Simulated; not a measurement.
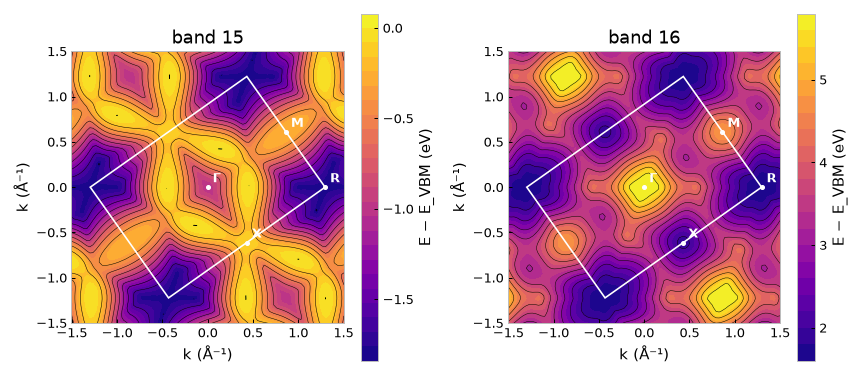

Two bands of TlI (Pm-3m) over the plane through Γ, R and M: the highest mostly filled and the lowest mostly empty one.

All numbers here come from an electronic-structure code, DFT PBE, scalar-relativistic, plane waves, PAW; levels and slopes on a dense k mesh at the converged density. No spin polarisation. Mesh 28×28×28, interpolated with the band slopes. Unrelaxed database geometry.

**Give both levels and their distance at the named points.**

```
point  lower band (eV)  upper band (eV)  distance (eV)
    Γ            −1.00             5.78           6.78
    R            −1.79             1.62           3.41
    M            −0.24             4.76           5.00
    X            −0.07             1.90           1.97
```

**Where are the band edges of the whole zone?**

The valence band has eight equivalent maxima on the Γ–R line, principal masses 0.24, 1.50 and 1.51 mₑ; the conduction band has one minimum at R, three bands meeting there. The gap is indirect, 1.61 eV at this level of theory (semilocal functionals give gaps that are too small, and can reorder valleys that lie close).

Spin-orbit coupling, left out here, can change the gap, its kind, the place of the band edges and the masses, since the compound holds Tl and I.

Time and hardware: the run behind this (2 atoms in its input) took 30 s of wall time on one thread of Intel Xeon Platinum 8488C (Sapphire Rapids), with a peak memory of 0.8 GiB. Command: `dft run input.yaml --threads 1 --pin off --max-ram 3072MiB --backend cpu --events-out ev --progress --plain --runs-dir out`. The host was shared, so the time is rough. The program was a development build.
